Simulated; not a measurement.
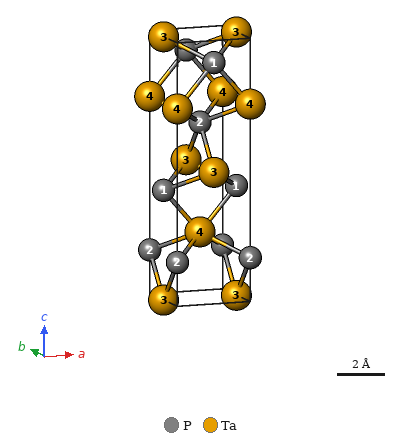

**Figure 1.** The structure as given in the input (ball-and-stick view of the cell 2 times as large as that of the calculation, set on its symmetry axes, seen slightly off an axis; atoms are numbered from 1 in the order of the input). Near neighbours in the crystal (not all of them lie inside the picture): P has 6 Ta at 2.53 to 2.54 Å; Ta has 6 P at 2.53 to 2.54 Å.

# TaP: single-point calculation

The run: single-point calculation of TaP (I4₁md, 4 atoms in the cell). Method and program: DFT, PBE, paw_fr, spin-orbit coupling.

The structure derives from a Materials Project entry. Figures and captions count atoms from 1; the log counts them from 0 in places.

The input:
```yaml
crystal:
  lattice:
    - [-1.662499313, 1.662499313, 5.700695536]
    - [1.662499313, -1.662499313, 5.700695536]
    - [1.662499313, 1.662499313, -5.700695536]
  atoms:
    - { symbol: P, position: [0.91641757, 0.41641757, 0.5] }
    - { symbol: P, position: [0.16641757, 0.16641757, 0.0] }
    - { symbol: Ta, position: [0.49958442, 0.99958442, 0.5] }
    - { symbol: Ta, position: [0.74958442, 0.74958442, 0.0] }
basis:
  ecutwfc: 420
  ecutrho_ratio: 4
kpoints:
  mp_grid: { grid: [14, 14, 14] }
hamiltonian:
  xc: pbe
  pseudopotentials: { kind: paw_fr }
scf:
  occupations: { method: gaussian, width: 0.05 }
output:
  forces: true
  stress: true
magnetization:
  noncollinear: true
  spin_orbit: true
```

Command:
```bash
dft run input.yaml --threads 4 --pin off --max-ram 9216MiB --backend cpu --events-out ev --progress --plain --runs-dir out
```

The program's output:
```
basis.fft_grid_basis auto: the FFT boxes are laid along the combinations [[1, 0, 1], [0, 1, 1], [0, 0, 1]] of the cell's own vectors, 3.325, 3.325 and 6.167 Å long. The dense box has 24×24×45 points. Along the cell's own vectors, as sized, it would have 45×45×45, 3.52 times as many. Of the 8 symmetry operations that the crystal satisfies within crystal.symmetry.tolerance (time reversal apart; of a slab, those that keep its plane) the dense box along the cell's own vectors carries 8, and the one as laid loses 6 of those. basis.fft_grid_basis: typed keeps the cell's own vectors: state it where this run's energies or levels are differenced outside the engine with another run's, or held beside a run that keeps those vectors.
Engine: dft, x86_64-unknown-linux-gnu
Pseudopotentials: kind: paw_fr
Pseudopotential: P, paw_fr, valence charge 5, recommended cutoff 420 eV (normal), P.paw#standard-fr
Pseudopotential: Ta, paw_fr, valence charge 13, recommended cutoff 420 eV (normal), Ta.paw#standard-fr
Functional definition: PBE
  parameter kappa = 0.804
  parameter beta = 0.06672455060314922
  exchange = pbe_x(kappa = kappa, mu = beta*pi^2/3)
  correlation = pbe_c(beta = beta)
non-collinear run that drives no moment, with spin-orbit: no starting moment large enough to seed its density (crystal.atoms[].spin), no starting occupations that ask for one, no magnetisation constraint and no magnetic field, so the semilocal B_xc is pinned to zero
Crystal: 4 atoms, lattice volume = 63.025 Å³
Basis set: ecut = 420 eV, 1215 PW (Γ), FFT grids on a1+a3, a2+a3, a3, exchange–correlation on 48×48×90 points (8 copies of the dense FFT grid, shifted against one another)
Bands: 44, of which v1, the nominal top of the filled ones, is band 36 counted from 1 (35 counted from 0)
Symmetry: 8 space group operations + 8 with time reversal
Magnetic group: BNS 109.240 (UNI 900), of the structure as read, at distance tolerance 4.0e-5 Å
k-points: 244 of 2744 (time reversal used)
Projection manifold: j_resolved (fully-relativistic pseudo-atomic orbitals)
Non-local potential: P, projectors of the file, l = 0: 2, l = 1: 4, l = 2: 4
Non-local potential: Ta, projectors of the file, l = 0: 3, l = 1: 4, l = 2: 4, l = 3: 2
PAW form: soft (Blöchl's): semilocal exchange-correlation on the pseudo side does not see the compensation charge
PAW one-centre angular grid: P, 110 points (default); XC on 64 Gauss nodes
PAW one-centre angular grid: Ta, 590 points (default); XC on 64 Gauss nodes
Initial density: superposition of atomic densities (chi_scale 0.1, normalization cell, long waves kept (reshape's long-wave potential 0.00 eV rms))
Initial wavefunctions: pseudopotential atomic-orbital guess
Functional: x = pbe(κ = 0.804, μ = 0.2195149727645171), c = pbe(β = 0.06672455060314922)
SCF iter   1: F=—  HF=-21424.898726 eV  |F-HF|=—  |Δ(HF+E_count)|=         —  Δρ=3.41e-2  dr2=5.17e-1  dr2_m=0.00e0 (ungated)  ethr=3.10e-3  |M|=0.00e0 ∫|m|=0.00e0 μB  |m|>n=0.0e0 m-floor=0.0e0 τ_xc=0.0e0  β_m=0.30  ⟨swp⟩=6.2  Hψ=54482  notcnv=0
preconditioner: auto → Kerker (q_TF=auto, 2.485 Å⁻¹)  [metal: Δε(μ)=0.012 eV  Ē_g=7.339 eV  σ=0.050 eV  W_gap=0.13  n_scr=12 (ndim 8)  ℏωp=20.9 eV  f_vac=0.000  D(μ)=0.32/eV (n_scr^D=0)]
spin=Noncollinear: Kerker preconditioning applied to the charge; magnetization (m_x, m_y, m_z) channels mix plain (no charge-response kernel on spin).
SCF iter   2: F=—  HF=-21424.855347 eV  |F-HF|=—  |Δ(HF+E_count)|=   4.34e-2  Δρ=2.59e-2  dr2=2.76e-1  dr2_m=0.00e0 (ungated)  ethr=1.44e-3  |M|=0.00e0 ∫|m|=0.00e0 μB  |m|>n=0.0e0 m-floor=0.0e0 τ_xc=0.0e0  β_m=0.65  ⟨swp⟩=1.0  Hψ=12693  notcnv=0  defer=1
SCF iter   3: F=—  HF=-21424.834354 eV  |F-HF|=—  |Δ(HF+E_count)|=   2.10e-2  Δρ=4.38e-3  dr2=1.07e-2  dr2_m=0.00e0 (ungated)  ethr=7.67e-4  |M|=0.00e0 ∫|m|=0.00e0 μB  |m|>n=0.0e0 m-floor=0.0e0 τ_xc=0.0e0  β_m=0.80  ⟨swp⟩=3.7  Hψ=18955  notcnv=0  defer=759
SCF iter   4: F=—  HF=-21424.833390 eV  |F-HF|=—  |Δ(HF+E_count)|=   9.65e-4  Δρ=8.78e-4  dr2=6.01e-4  dr2_m=0.00e0 (ungated)  ethr=2.97e-5  |M|=0.00e0 ∫|m|=0.00e0 μB  |m|>n=0.0e0 m-floor=0.0e0 τ_xc=0.0e0  β_m=0.90  ⟨swp⟩=2.5  Hψ=14493  notcnv=0  defer=777
SCF iter   5: F=—  HF=-21424.833448 eV  |F-HF|=—  |Δ(HF+E_count)|=   5.84e-5  Δρ=2.28e-4  dr2=3.06e-5  dr2_m=0.00e0 (ungated)  ethr=1.67e-6  |M|=0.00e0 ∫|m|=0.00e0 μB  |m|>n=0.0e0 m-floor=0.0e0 τ_xc=0.0e0  β_m=0.95  ⟨swp⟩=2.2  Hψ=14723  notcnv=0  defer=777
SCF iter   6: F=—  HF=-21424.833452 eV  |F-HF|=—  |Δ(HF+E_count)|=   3.94e-6  Δρ=3.68e-5  dr2=9.68e-7  dr2_m=0.00e0 (ungated)  ethr=8.49e-8  |M|=0.00e0 ∫|m|=0.00e0 μB  |m|>n=0.0e0 m-floor=0.0e0 τ_xc=0.0e0  β_m=0.98  ⟨swp⟩=2.5  Hψ=14875  notcnv=0  defer=777
SCF iter   7: F=-21424.833452 eV  HF=-21424.833452 eV  |F-HF|=3.66e-9  |Δ(HF+E_count)|=   7.89e-8  Δρ=4.58e-6  dr2=1.24e-8  dr2_m=0.00e0 (ungated)  ethr=2.78e-10  |M|=0.00e0 ∫|m|=0.00e0 μB  |m|>n=0.0e0 m-floor=0.0e0 τ_xc=0.0e0  ⟨swp⟩=4.7  Hψ=35071  notcnv=0
SCF 1 converged in 7 iterations: F = -21424.833452 eV  dr2 = 1.24e-8
  greatest PAW one-centre occupation: 0.999 electrons in one spin orbital (limit 2), on the Ta atom at site 3 (counted from 0), in its partial waves of l = 0
```

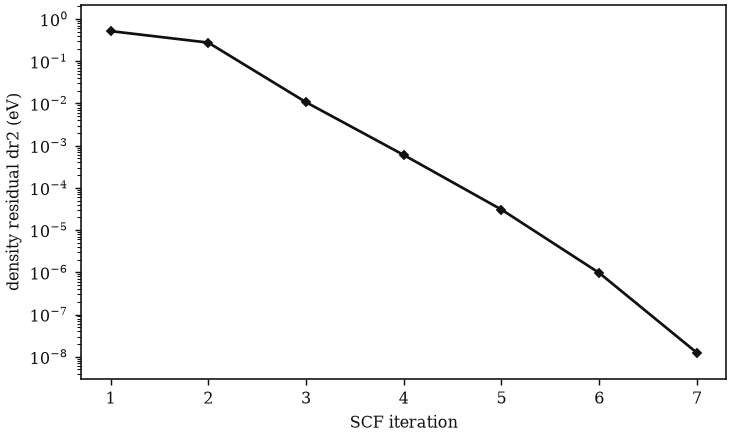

**Figure 2.** Convergence of the self-consistent field: density residual dr2 against the SCF iteration. The residual falls at every step.

```
SCF converged after 7 iterations
Magnetization: |M| = 0.0000 μB,  M = (+0.0000, +0.0000, +0.0000) μB
Absolute magnetization: 0.0000 μB (∫|m|)
  site 0: m = (+0.0000, +0.0000, +0.0000) μB, |m| = 0.0000 μB  (R = 1.04 Å)
  site 1: m = (+0.0000, +0.0000, +0.0000) μB, |m| = 0.0000 μB  (R = 1.04 Å)
  site 2: m = (+0.0000, +0.0000, +0.0000) μB, |m| = 0.0000 μB  (R = 1.04 Å)
  site 3: m = (+0.0000, +0.0000, +0.0000) μB, |m| = 0.0000 μB  (R = 1.04 Å)
Free energy (F): -21424.833452 eV
Harris-Foulkes:  -21424.833452 eV  (|F-HF|=3.66e-9)
Internal energy: -21424.833076 eV  (E = F + TS)
E sigma→0 (E₀):  -21424.833264 eV
Entropy (-TS):   -0.000376 eV (-0.094 meV/atom)
Fermi energy:    16.066633 eV
--- Per-component energies (eV) ---
  E_band       = -215.262914
  E_kinetic    = 879.851284
  E_local      = -1407.835400  (includes V_loc(G=0)·N_el)
  E_nonlocal   = 89.759454
  E_hartree    = 499.743699
  E_xc         = -563.683339
  E_vxc        = -535.149144  (∫ρ·V_xc dr)
  E_paw        = -17971.496618  (= ΣΔE_a)
  E_vpaw       = -241.374680  (= ΣTr[D̂ρ^β])
  E_aug_tail   = 0.000309  (compensation charges beyond the density's cutoff)
  E_ewald      = -2951.172464
  E_smearing   = -0.000376  (= −TS)
  E_closure    = 0.000000  (closes the sum)
  Σ components = -21424.833452   (vs F -21424.833452, Δ=0.00e0)
--- Forces (eV/Å), atoms counted from 1 ---
  atom   1  P      0.00000000     0.00000000     0.01042068
  atom   2  P     -0.00000000     0.00000000     0.01042068
  atom   3  Ta     0.00000000    -0.00000000    -0.01041589
  atom   4  Ta    -0.00000000    -0.00000000    -0.01041589
  max |Σ_I F_I| component: 9.57e-6 eV/Å
--- Stress (GPa, compression-positive) ---
        1.730813       0.000000      -0.000000
        0.000000       1.730813       0.000000
       -0.000000       0.000000       1.063262
  P = ⅓ Tr σ = 1.5083 GPa (15.083 kbar)
```

Key numbers:

```tsv
quantity	value
outcome	converged
space group (tolerance 0.01 Å)	I4₁md (109)
electrons treated	36
free energy	−21424.8335 eV
Fermi energy	16.067 eV
net moment of the cell	0.00 μB
integrated absolute moment	0.00 μB
pressure	1.51 GPa
largest force (length of the vector)	0.010 eV/Å
hardware	4 threads of AMD EPYC (Zen 3), 189 GiB of memory available, shared host
wall time	49 s (CPU time 3.2 min)
peak memory	1.4 GiB
```

Notes:

Settings chosen away from the usual ones: hamiltonian.pseudopotentials = {"kind": "paw_fr"}, magnetization = {"noncollinear": true, "spin_orbit": true}.
